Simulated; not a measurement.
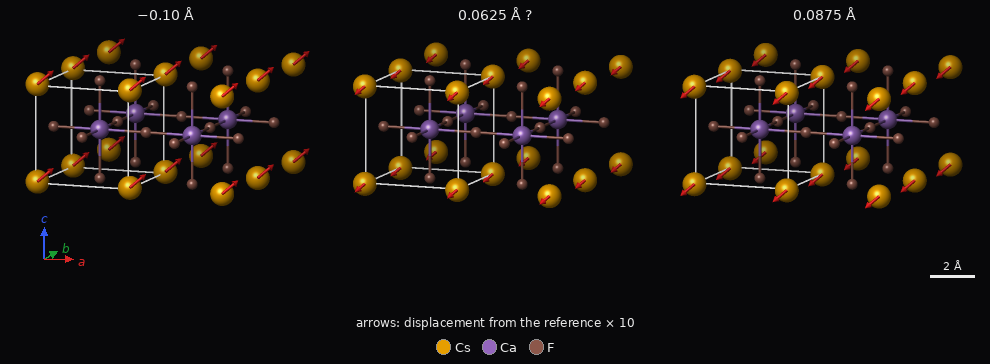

A scan of crystalline CsCaF3 (Pm-3m): the whole Cs sublattice is shifted rigidly, towards the nearest copy of atom 2 (Ca) at 3.915 Å, all else fixed. A ball-and-stick model of the cell of the calculation, repeated 2 × 2 × 1 with one cell outlined, seen slightly off an axis. Red arrows: displacements from the reference.

Computed with DFT LDA, scalar-relativistic, plane waves, PAW. Set-up: plane-wave cutoff 420 eV; k-point mesh 6 × 6 × 6; occupations gaussian; smearing width 0.05 eV; no spin polarisation. Energies (free energies at the smearing named) are counted from the cell as listed in its source, which wasn't relaxed.

| displacement (Å) | energy change (meV/cell) |
| --- | --- |
| −0.1000 | 6.19 |
| −0.0500 | 1.53 |
| 0.0000 | 0.00 |
| 0.0125 | 0.10 |
| 0.0250 | 0.38 |
| 0.0375 | 0.86 |
| 0.0625 | ? |
| 0.0750 | 3.47 |
| 0.0875 | 4.73 |

### Fill in the missing row.

A straight line between the two neighbours gives 2.60 meV/cell. A cubic through the four nearest rows (0.0250, 0.0375, 0.0750, 0.0875) gives, with Lagrange weights, (−0.2000)(0.38) + (0.5000)(0.86) + (1.0000)(3.47) + (−0.3000)(4.73) = 2.41 meV/cell. The calculation gives 2.40 meV/cell, so the cubic is 0.01 meV/cell too high and the straight line 0.20 meV/cell too high, as the curve bends upwards here.

The whole profile:

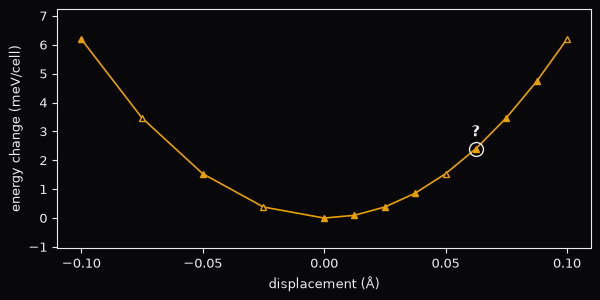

Timing: 9 of the runs behind this (LDA single point; inputs of 5 atoms) took 2.3 to 5.3 s of wall time each (median 5 s), on one thread (processor not recorded). The program was a development build.
